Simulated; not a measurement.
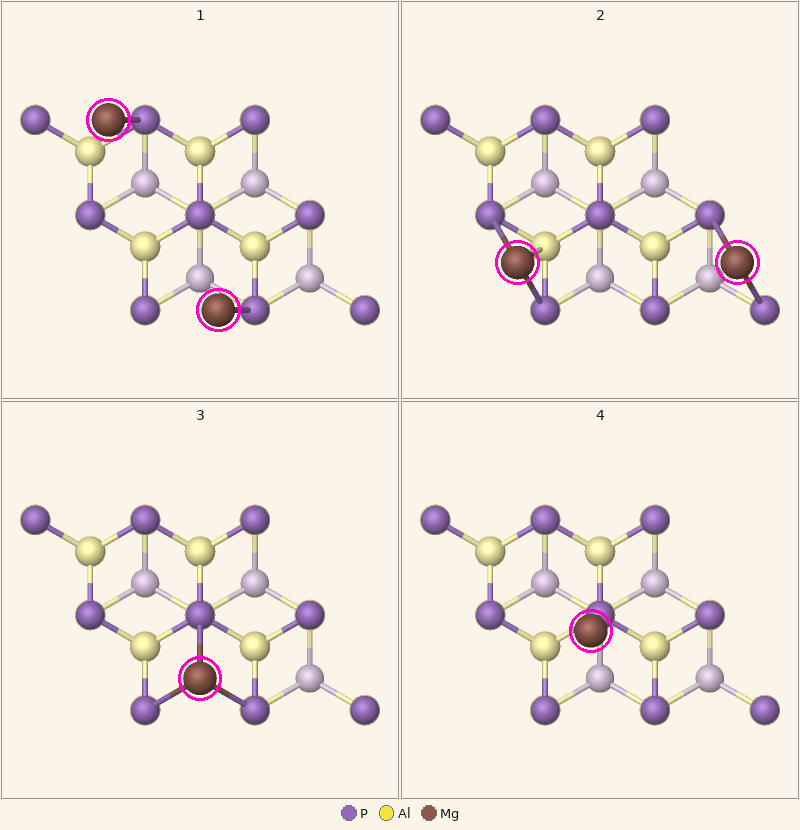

Mg on an AlP(111) slab cut from the F-43m phase, its upper half relaxed before the scan (16 atoms of substrate and one adsorbate in a 2 × 2 cell). Mg is moved over the surface cell; relaxed at each place: the height of the adsorbate's atoms; substrate rigid; the origin of the map has the adsorbate above P9. Places are given modulo a cell vector. The map is drawn in real space over the plane of the surface. Grid: 6 × 6 points; 10 points were computed and 26 follow by symmetry. Places are given in fractions of the 1 × 1 surface cell. Energies: eV, counted from the lowest grid point. Level of theory: DFT LDA, scalar-relativistic, plane waves, PAW. Settings: cutoff 420 eV, k-mesh 6×6×1, gaussian smearing 0.05 eV, no spin polarisation.

The numbered pictures are structures from this grid. Rings mark the moved atoms.

**Which is the most stable, and how do the others follow?**

3, at a threefold hollow, (4/6, 2/6) of the cell vectors: 0.000 eV; 2, at a bridge site between two P atoms, (0/6, 3/6) of the cell vectors: 0.297 eV; 1, at (4/6, 0/6) of the cell vectors [nearest 1 P at 2.73 Å]: 0.409 eV; 4, at (5/6, 5/6) of the cell vectors [nearest 1 P at 2.83 Å]: 0.525 eV.

The map, with the structures marked:

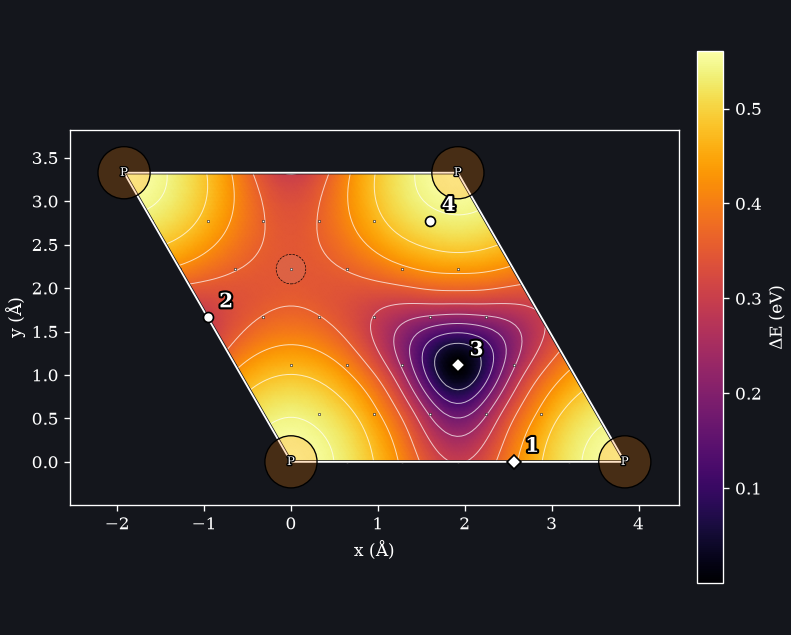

In the figure: a smooth colour map with a few white contour lines, dots at the grid points, labelled circles for the atoms of the top layer and small ones for the second layer, the outline of one cell of the plane. Between grid points the surface is interpolated.

PAW datasets: the set soft_1.

Time and hardware: the run behind this (17 atoms in its input) needed 13 min (wall time) on one thread of AMD EPYC 9R45 (Zen 5). The command was `dft run input.yaml --threads 1 --pin off --max-ram 3072MiB --backend cpu --events-out ev --progress --plain --runs-dir out`. The host was shared, so the time is rough. The program was a development build.
